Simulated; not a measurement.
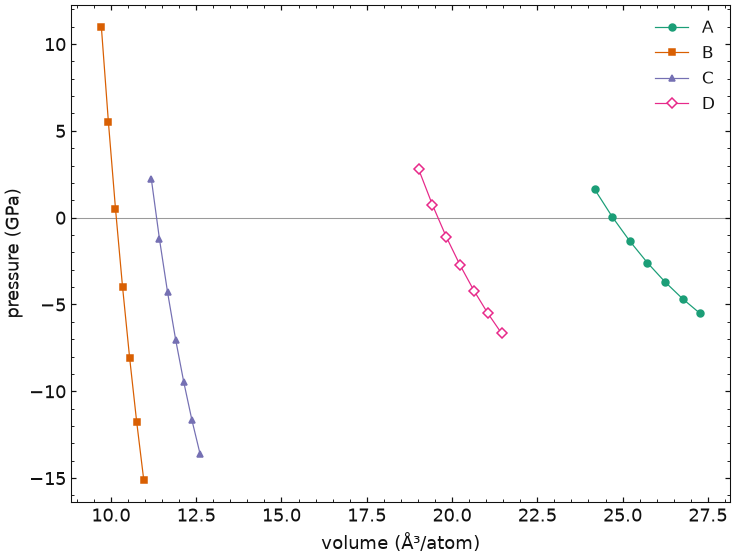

Plotted: pressure against volume, with one curve for each compound, for GaP, InP, SiC and ZnO (all in space group P6_3mc (No. 186)). The labels are replaced by letters.

Calculation: all-electron LAPW DFT, no spin polarisation; energies at scaled volumes of the given cell, shape and fractions fixed, counted from the fit's minimum, third-order Birch-Murnaghan fit. Level: LDA.

- occupations: Fermi–Dirac
- smearing width: 0.05 eV
- potentials: all electron LAPW, scalar relativistic

### Which letter stands for which compound?

A: InP; B: SiC; C: ZnO; D: GaP.

Note: the atomic fractions, and in a volume scan the shape, are frozen while scaling, which makes layered, chain and framework solids too stiff.

Timing: 4 timed runs behind this (LDA equation of state) took 23 s to 2.9 min of wall time each, on 2 threads of various AMD EPYC, Arm Neoverse and Intel Xeon processors. Shared hosts; development build.
